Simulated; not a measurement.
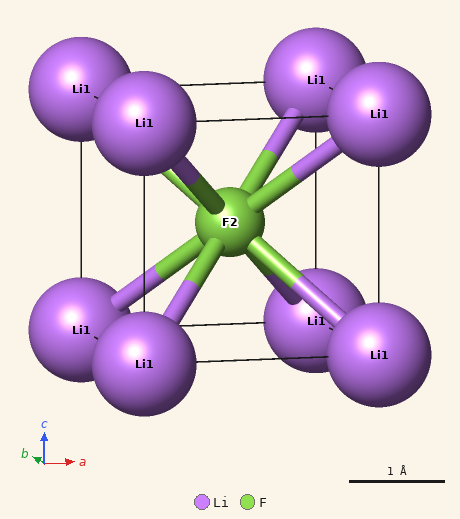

The starting point is a symmetric starting cell of LiF. The picture is a ball-and-stick view of the cell of the calculation, seen slightly off an axis.

Theory: DFT PBE, scalar-relativistic, plane waves, PAW. Settings: plane-wave cutoff 420 eV; k-point mesh 10 × 10 × 10; occupations gaussian; smearing width 0.02 eV; no spin polarisation.

Now this is done to it. All lengths are scaled by −1.8 % (volume −5.2 %), the atoms keeping their fractional coordinates. No relaxation follows. The starting cell wasn't computed here and needn't be at equilibrium, so the pressure needn't be due to the change alone.

**What is the effect?**

The pressure is 4.1 GPa (not all of it need come from the change, since the unchanged cell can be under pressure at this level too). All forces vanish by symmetry. Near-neighbour distances before and after: F–Li 2.217 → 2.178 Å. The space group stays Pm-3m (No. 221).

Drawn alike, the variant:

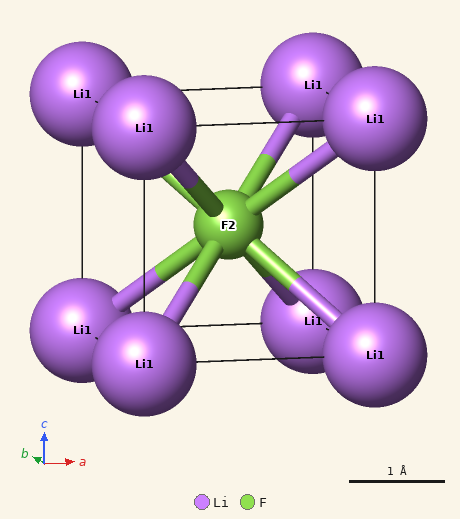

The PBE single point behind this (2 atoms in its input) needed 0.66 s (wall time) on one thread (processor not recorded). The program was a development build.
